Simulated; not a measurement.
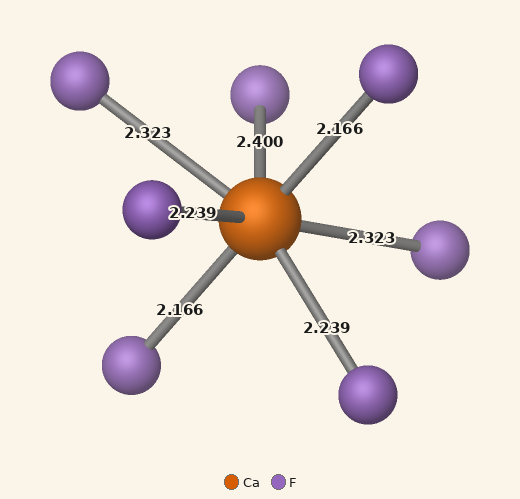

The surroundings of site Ca1 (at 0.000, 0.548, 0.250) in CaAlF5 (C2/c, No. 15), with bond lengths in Å.

The cell is taken from the end point of a relaxation (final pressure about 5 GPa) with DFT, PAW plane waves, r2scan.

```yaml
crystal:
  lattice:
    - [8.55743, 0.00000, 0.00000]
    - [0.00000, 6.15557, 0.00000]
    - [-3.00414, 0.00000, 6.53519]
  atoms:
    - { symbol: Ca, position: [0.00000, 0.54755, 0.25000] }
    - { symbol: Ca, position: [0.00000, 0.45245, 0.75000] }
    - { symbol: Al, position: [0.00000, 0.00000, 0.00000] }
    - { symbol: Al, position: [0.00000, 0.00000, 0.50000] }
    - { symbol: F, position: [0.00000, 0.93741, 0.25000] }
    - { symbol: F, position: [0.00000, 0.06259, 0.75000] }
    - { symbol: F, position: [0.03249, 0.71492, 0.97885] }
    - { symbol: F, position: [0.96751, 0.71492, 0.52115] }
    - { symbol: F, position: [0.96751, 0.28508, 0.02115] }
    - { symbol: F, position: [0.03249, 0.28508, 0.47885] }
    - { symbol: F, position: [0.27854, 0.45501, 0.88244] }
    - { symbol: F, position: [0.72146, 0.45501, 0.61756] }
    - { symbol: F, position: [0.72146, 0.54499, 0.11756] }
    - { symbol: F, position: [0.27854, 0.54499, 0.38244] }
    - { symbol: Ca, position: [0.50000, 0.04755, 0.25000] }
    - { symbol: Ca, position: [0.50000, 0.95245, 0.75000] }
    - { symbol: Al, position: [0.50000, 0.50000, 0.00000] }
    - { symbol: Al, position: [0.50000, 0.50000, 0.50000] }
    - { symbol: F, position: [0.50000, 0.43741, 0.25000] }
    - { symbol: F, position: [0.50000, 0.56259, 0.75000] }
    - { symbol: F, position: [0.53249, 0.21492, 0.97885] }
    - { symbol: F, position: [0.46751, 0.21492, 0.52115] }
    - { symbol: F, position: [0.46751, 0.78508, 0.02115] }
    - { symbol: F, position: [0.53249, 0.78508, 0.47885] }
    - { symbol: F, position: [0.77854, 0.95501, 0.88244] }
    - { symbol: F, position: [0.22146, 0.95501, 0.61756] }
    - { symbol: F, position: [0.22146, 0.04499, 0.11756] }
    - { symbol: F, position: [0.77854, 0.04499, 0.38244] }
```

Bond valence s = exp((R0 − d)/b), R0 fitted to published crystal structures with b = 0.37 Å; R0 in Å: Ca2+–F 1.845.

Q: Calculate the bond-valence sum of Ca1 from the bonds drawn.

A: 2 × 0.420 + 2 × 0.345 + 2 × 0.275 + 1 × 0.223 = 2.30 v.u., against a formal valence of 2: overbonded (bonds short for this ion) by 0.30.

Further R0 (Å): Al3+–F 1.543.

Q: And over the whole structure?

A:
| site | x, y, z | formal valence | bond-valence sum | difference |
| --- | --- | --- | --- | --- |
| Ca1 | 0.000, 0.548, 0.250 | +2 | 2.36 | 0.36 |
| Al1 | 0.000, 0.000, 0.000 | +3 | 3.10 | 0.10 |
| F1 | 0.000, 0.937, 0.250 | −1 | 1.13 | 0.13 |
| F2 | 0.032, 0.715, 0.979 | −1 | 1.14 | 0.14 |
| F3 | 0.279, 0.455, 0.882 | −1 | 1.03 | 0.03 |

These sums include all anions within 5 Å. The global instability index (root mean square of the differences over all atoms) is 0.17 v.u.: moderate strain, common in real structures.

Cost: the run behind this (14 atoms in its input) took 84 s on 2 threads of Intel Xeon 6975P-C (Granite Rapids). Command: `dft run input.yaml --threads 2 --pin off --max-ram 3584MiB --backend cpu --events-out ev --progress --plain --runs-dir out`. The host was shared, and the program was a development build.
